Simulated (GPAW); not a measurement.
# Si2Mo (C222) in GPAW: a series of runs

One crystal, Si2Mo, is run at these levels: PBE; tasks: single point.

Everything below comes from runs of GPAW 26.7.0. Logs are shortened: lines on timing, memory, paths and dates and some standing lists are left out, and cuts for length are marked. The log counts tension as positive stress, the text compression.

### Step 1. The cell of the first run

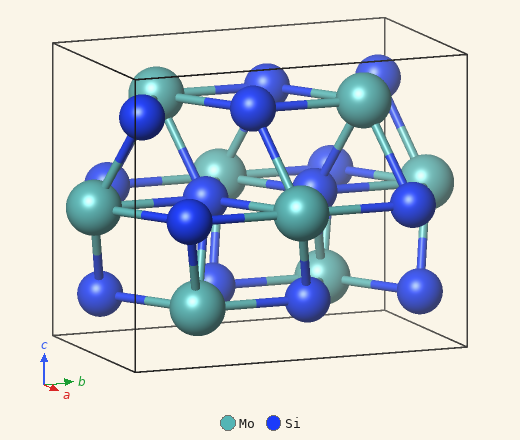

The structure, seen slightly off an axis (molybdenum teal, silicon blue).

The cell comes from a database or a generator and needn't be the stable form of this composition.

### Step 2. Single point, PBE (strain = 0.04)

The input, run.py:

```python
from ase.dft.bandgap import bandgap
from ase.io import read, write
from ase.units import GPa
from gpaw import GPAW, PW

atoms = read('Si2Mo.xyz')

calc = GPAW(mode=PW(600),
            xc='PBE',
            kpts={'size': (5, 5, 3), 'gamma': True},
            occupations={'name': 'fermi-dirac', 'width': 0.05},
            nbands=59,
            convergence={'density': 1e-05, 'energy': 1e-05},
            maxiter=150,
            txt='gpaw.txt')
atoms.calc = calc
energy = atoms.get_potential_energy()
forces = atoms.get_forces()
stress = atoms.get_stress()
calc.write('gs.gpw')
write('result.traj', atoms)
print(f'Energy: {energy:.6f} eV')
print('Forces (eV/A):')
print(forces.round(4))
print('Stress (GPa):', (stress / GPa).round(3))
print('Fermi level:', round(calc.get_fermi_level(), 4), 'eV')
print(f'Gap: {bandgap(calc)[0]:.4f} eV, direct: {bandgap(calc, direct=True)[0]:.4f} eV')
```

The input, Si2Mo.xyz:

```xyz
9
Lattice="4.7688904223 0.0000000000 0.0000000000 -2.3844452112 3.9711348592 0.0000000000 0.0000000000 0.0000000000 6.5797601000" Properties=species:S:1:pos:R:3 pbc="T T T"
Mo     1.1922226056      1.9855674296      5.4831334164
Mo    -1.1922226056      1.9855674296      1.0966266836
Mo     2.3844452112      0.0000000000      3.2898800500
Si     0.0000000000      1.3015234067      3.2898800500
Si     1.2122067839      3.3203731558      1.0966266836
Si     3.5966519951      0.6507617034      5.4831334164
Si     2.3844452111      2.6696114525      3.2898800500
Si     1.1722384272      0.6507617034      1.0966266836
Si    -1.2122067840      3.3203731558      5.4831334164
```

Potentials or basis: GPAW PAW data sets (gpaw-data 1.2.1), pw.

Command:

```
$ OMP_NUM_THREADS=1 python run.py
```

gpaw.txt:

```text
__  _  _
 | _ |_)|_||  |
 |__||  | ||/\| - 26.7.0

Input parameters:
  mode=PW(ecut=600.0),
  convergence={'density': 1e-05, 'energy': 1e-05},
  kpts=MonkhorstPack(size=(5, 5, 3), gamma=True),
  maxiter=150,
  nbands=59,
  occupations=Occupations(name='fermi-dirac', width=0.05),
  xc=XC(name='PBE')

Diagonalizing LCAO Hamiltonian
Converting LCAO to pw mode

         Si
              Mo
                   Si
                  Si
           Si
                Mo
        Mo     Si
             Si

Atoms  # Å, Bohr magnetons
|   | symbol |         x |        y |        z |    initial magnetic moments |
|---|--------|-----------|----------|----------|-----------------------------|
| 0 |     Mo |  1.192223 | 1.985567 | 5.483133 | ( 0.0000,  0.0000,  0.0000) |
| 1 |     Mo | -1.192223 | 1.985567 | 1.096627 | ( 0.0000,  0.0000,  0.0000) |
| 2 |     Mo |  2.384445 | 0.000000 | 3.289880 | ( 0.0000,  0.0000,  0.0000) |
| 3 |     Si |  0.000000 | 1.301523 | 3.289880 | ( 0.0000,  0.0000,  0.0000) |
| 4 |     Si |  1.212207 | 3.320373 | 1.096627 | ( 0.0000,  0.0000,  0.0000) |
| 5 |     Si |  3.596652 | 0.650762 | 5.483133 | ( 0.0000,  0.0000,  0.0000) |
| 6 |     Si |  2.384445 | 2.669611 | 3.289880 | ( 0.0000,  0.0000,  0.0000) |
| 7 |     Si |  1.172238 | 0.650762 | 1.096627 | ( 0.0000,  0.0000,  0.0000) |
| 8 |     Si | -1.212207 | 3.320373 | 5.483133 | ( 0.0000,  0.0000,  0.0000) |

Unit cell  # Å
| periodic |         x |        y |        z |  lengths |     angles |
|----------|-----------|----------|----------|----------|------------|
|      yes |  4.768890 | 0.000000 | 0.000000 | 4.768890 |  90.000000 |
|      yes | -2.384445 | 3.971135 | 0.000000 | 4.632007 |  90.000000 |
|      yes |  0.000000 | 0.000000 | 6.579760 | 6.579760 | 120.982470 |

Number of symmetries: 4
Symmetry operations  # r_c * U_cc + t_c -> r_c
|   | kind |            matrix            |
|---|------|------------------------------|
| 0 |  E   |  1, 0, 0,  0, 1, 0,  0, 0, 1 |
| 1 |  C2  |  1, 0, 0, -1,-1, 0,  0, 0,-1 |
| 2 |  C2  | -1, 0, 0,  1, 1, 0,  0, 0,-1 |
| 3 |  C2  | -1, 0, 0,  0,-1, 0,  0, 0, 1 |

BZ-sampling:
  Number of BZ points: 75
  Number of IBZ points: 18

  Monkhorst-Pack size: [5, 5, 3]
  Monkhorst-Pack shift: [0, 0, 0]

K-points  # in reciprocal-cell coordinates
|     |                                coordinates |     weight |
|-----|--------------------------------------------|------------|
|   0 | (  0.00000000,   0.00000000,   0.00000000) | 0.01333333 |
|   1 | (  0.00000000,   0.00000000,   0.33333333) | 0.02666667 |
|   2 | (  0.00000000,   0.20000000,   0.00000000) | 0.02666667 |
|   3 | (  0.00000000,   0.20000000,   0.33333333) | 0.05333333 |
|   4 | (  0.00000000,   0.40000000,   0.00000000) | 0.02666667 |
|   5 | (  0.00000000,   0.40000000,   0.33333333) | 0.05333333 |
|   6 | (  0.20000000,   0.00000000,   0.00000000) | 0.05333333 |
|   7 | (  0.20000000,   0.00000000,   0.33333333) | 0.10666667 |
|   8 | (  0.20000000,   0.20000000,   0.00000000) | 0.05333333 |
|   9 | (  0.20000000,   0.20000000,   0.33333333) | 0.10666667 |
| ... |                                            |            |
|  17 | (  0.40000000,   0.40000000,   0.33333333) | 0.10666667 |

Plane wave coefficients: 4180
Cutoff: 600.0 eV

Spin-components: 1 (collinear spins)
Bands:           59
Projectors:      48
Spin-degeneracy: 2
Datatype:        complex128

Parallelization:
  kpt:    1
  domain: 1
  band:   1

Density:
  Valence electrons: 66.0
  Components: 1
  Grid points: [27 27 40]
  Charge: 0.0  # |e|

Potential:
  Grid points: [27 27 40]

species:
  Mo:
    name:    Molybdenum
    Z:       42.0
    valence: 14
    core:    28
    charge:  0.0  # [|e|]
    compensation charges:
      type: gauss
      rc: 0.38  # [Å]
      lmax: 2
    cutoffs:
      filter: 2.16  # [Å]
      core: 1.42  # [Å]
    projectors
    | kind |    occ | energy [eV] | rcut [Å] |
    |------|--------|-------------|----------|
    |   4s |  2.000 |     -64.307 |    1.238 |
    |   5s |  1.000 |      -4.084 |    1.238 |
    |   4p |  6.000 |     -38.491 |    1.296 |
    |   5p |  0.000 |      -1.044 |    1.296 |
    |   4d |  5.000 |      -3.754 |    1.296 |
    |    d |        |      23.458 |    1.296 |

    Using partial waves for Mo as LCAO basis

  Si:
    name:    Silicon
    Z:       14.0
    valence: 4
    core:    10
    charge:  0.0  # [|e|]
    compensation charges:
      type: gauss
      rc: 0.33  # [Å]
      lmax: 2
    cutoffs:
      filter: 1.86  # [Å]
      core: 2.06  # [Å]
    projectors
    | kind |    occ | energy [eV] | rcut [Å] |
    |------|--------|-------------|----------|
    |   3s |  2.000 |     -10.812 |    1.058 |
    |   3p |  2.000 |      -4.081 |    1.058 |
    |    s |        |      16.399 |    1.058 |
    |    p |        |      23.130 |    1.058 |
    |    d |        |       0.000 |    1.058 |

    Using partial waves for Si as LCAO basis

Reference energy: -377720.283396  # eV

eigensolver:
  PPCG
  Converge bands: occupied
  niter=2

density mixing:
  MSR1-Mixer
  Pratt-step length: 0.05
  Maximum mixing coefficient: 0.75
  Old densities: 10
  SVD Regularization: 0.005
  Good broyden scale: 1.0
  Trust region scale: 1.0
  Backstep threshold: 4.0
  History deletion threshold: 6.0
  Fourier metric: weight=20.0, sigma=0.015

occupation numbers:
  Fermi-Dirac:
    width: 0.0500  # eV

poisson solver:
  ecut: 4800.0  # eV

xc functional:
  name: PBE with 2 nearest neighbor stencil

convergence criteria:
- Maximum integral of absolute [dens]ity change: 1e-05 electrons / valence electron
- Maximum [total energy] change in last 3 cyles: 1e-05 eV / valence electron
- Maximum integral of absolute [eigenst]ate change: 4e-08 eV^2 / valence electron
maximum number of iterations: 150

SCF iterations
|iter     | |      energy | eigst |  dens |
|---------|-|-------------|-------|-------|
|iter:   1| |  -72.735167 | +0.65 |       |
|iter:   2| |  -72.340168 | -1.02 | -1.00 |
|iter:   3| |  -71.391220 | -0.61 | -1.03 |
|iter:   4| |  -70.389047 | -1.32 | -1.27 |
|iter:   5| |  -70.355473 | -2.08 | -1.58 |
|iter:   6| |  -70.207223 | -2.49 | -1.67 |
|iter:   7| |  -70.209551 | -3.71 | -2.27 |
|iter:   8| |  -70.208880 | -4.33 | -2.74 |
|iter:   9| |  -70.208889 | -5.67 | -3.29 |
|iter:  10| |  -70.208889c| -6.74 | -3.85 |
|iter:  11| |  -70.208889c| -7.70c| -4.39 |
|iter:  12| |  -70.208889c| -8.48c| -5.12c|

Converged in 12 steps
Energy contributions relative to reference atoms: (reference = -377720.283396)

Energy contributions:
  Kinetic:         -12.995067
  Coulomb:           8.176900
  Zero:             -0.917641
  External:          0.000000
  Xc:              -64.472736
  Entropy:          -0.000692
  Spinorbit:         0.000000
  ----------------------------
  Free energy:     -70.209235
  Extrapolated:    -70.208889

dipole moment: (-8.875086, -14.785686, -0.000025)  # |e|*Ang

Fermi level: 12.137
Eigenvalues  # (at kpt = [0.000, 0.000, 0.000])
| band index |      eig [eV] | occ [0-2] |
|------------|---------------|-----------|
|          0 |       -49.066 |     2.000 |
|        ... |               |           |
|         25 |         8.778 |     2.000 |
|         26 |         8.873 |     2.000 |
|         27 |         9.027 |     2.000 |
|         28 |         9.148 |     2.000 |
|         29 |         9.242 |     2.000 |
|         30 |         9.478 |     2.000 |
[... 8 lines left out ...]
|         39 |        14.907 |     0.000 |
|         40 |        14.957 |     0.000 |
|        ... |               |           |
|         58 |        23.959 |     0.000 |

Gap: 0.498 eV
Transition (v -> c):
  (s=0, k=1, n=32, [0.00, 0.00, 0.33]) -> (s=0, k=12, n=33, [0.40, -0.20, 0.00])
Direct/indirect transitions are different
Direct gap: 0.743 eV
Transition at: (s=0, k=15, n=32, [0.40, 0.00, 0.33])

Forces  # eV/Ang
|        x |        y |        z |
|----------|----------|----------|
|  0.00000 |  0.00000 | -0.01117 |  # Mo   0
|  0.00000 | -0.00000 |  0.01117 |  # Mo   1
|  0.00000 |  0.00000 |  0.00000 |  # Mo   2
| -0.00000 |  0.07567 |  0.00000 |  # Si   3
|  0.01191 |  0.02333 |  0.00893 |  # Si   4
|  0.01191 | -0.02333 | -0.00893 |  # Si   5
|  0.00000 | -0.07567 |  0.00000 |  # Si   6
| -0.01191 | -0.02333 |  0.00893 |  # Si   7
| -0.01191 |  0.02333 | -0.00893 |  # Si   8

Stress tensor  # eV/Ang^3
|        x |         y |        z |
|----------|-----------|----------|
| 0.066711 |  0.000000 | 0.000000 |
| 0.000000 | -0.009078 | 0.000000 |
| 0.000000 |  0.000000 | 0.006286 |

# Writing to gs.gpw (mode='')
```

It took 2.2 min on 1 thread of Intel Xeon Platinum 8488C (Sapphire Rapids), shared host; peak memory 0.29 GiB.

Results:

* Free energy: -70.2092 eV
* Pressure: -3.4 GPa
* Largest force: 0.076 eV/Å
* Band gap on the k mesh: 0.50 eV, indirect (least direct gap 0.74 eV)

Forces on the atoms (eV/Å):
```
Mo   0.000  0.000 -0.011
Mo   0.000  0.000  0.011
Mo   0.000  0.000  0.000
Si   0.000  0.076  0.000
Si   0.012  0.023  0.009
Si   0.012 -0.023 -0.009
Si   0.000 -0.076  0.000
Si  -0.012 -0.023  0.009
Si  -0.012  0.023 -0.009
```

Stress tensor (GPa, compression positive):
```
-10.69   0.00   0.00
  0.00   1.45   0.00
  0.00   0.00  -1.01
```

Caveat: the density grid can change from cell to cell, which puts small steps into energies and stress; an odd mesh through Γ misses points on the zone boundary, where band edges often lie.

### Step 3. Single point, PBE (strain = 0.02)

Edit run.py of step 2 so:

```diff
@@ -1,3 +1,4 @@
+from ase import Atoms
 from ase.dft.bandgap import bandgap
-from ase.io import read, write
+from ase.io import write
 from ase.units import GPa
@@ -5,3 +6,16 @@
 
-atoms = read('Si2Mo.xyz')
+atoms = Atoms(['Mo', 'Mo', 'Mo', 'Si', 'Si', 'Si', 'Si', 'Si', 'Si'],
+              cell=[[4.6771809911, 0.0, 0.0],
+                    [-2.3385904956, 3.9711348592, 0.0],
+                    [0.0, 0.0, 6.5797601]],
+              scaled_positions=[[0.5, 0.5, 0.8333333333],
+                                [0.0, 0.5, 0.1666666667],
+                                [0.5, 0.0, 0.5],
+                                [0.16387298, 0.32774596, 0.5],
+                                [0.67225404, 0.83612702, 0.1666666667],
+                                [0.83612702, 0.16387298, 0.8333333333],
+                                [0.83612702, 0.67225404, 0.5],
+                                [0.32774596, 0.16387298, 0.1666666667],
+                                [0.16387298, 0.83612702, 0.8333333333]],
+              pbc=True)
```

Potentials or basis: GPAW PAW data sets (gpaw-data 1.2.1), pw.

Command:

```
$ OMP_NUM_THREADS=1 python run.py
```

Run time: 2.4 min. Hardware: 1 thread of Intel Xeon Platinum 8488C (Sapphire Rapids), shared host; peak memory 0.29 GiB.

The run converged. Its results:

| Item | Value |
| --- | --- |
| Free energy | -70.3191 eV |
| Pressure | 0.0 GPa |
| Largest force | 0.043 eV/Å |
| Band gap on the k mesh | 0.56 eV, indirect (least direct gap 0.82 eV) |

Forces in eV/Å, atoms in the order of the input:
```
Mo   0.000  0.000 -0.006
Mo   0.000  0.000  0.006
Mo   0.000  0.000  0.000
Si   0.000  0.043  0.000
Si  -0.002  0.003  0.006
Si  -0.002 -0.003 -0.006
Si   0.000 -0.043  0.000
Si   0.002 -0.003  0.006
Si   0.002  0.003 -0.006
```

Stress tensor (GPa, compression positive):
```
-3.88  0.00  0.00
 0.00  2.66  0.00
 0.00  0.00  1.32
```

Levels at points of the mesh, in eV from the valence-band top:
| k point | band 31 | band 32 | band 33 | band 34 | band 35 | band 36 |
| --- | --- | --- | --- | --- | --- | --- |
| (0.00, 0.00, 0.00) | -2.45 | -1.82 | -0.46 | 2.19 | 2.38 | 2.58 |

Caveat: the density grid can change from cell to cell, which puts small steps into energies and stress; an odd mesh through Γ misses points on the zone boundary, where band edges often lie.
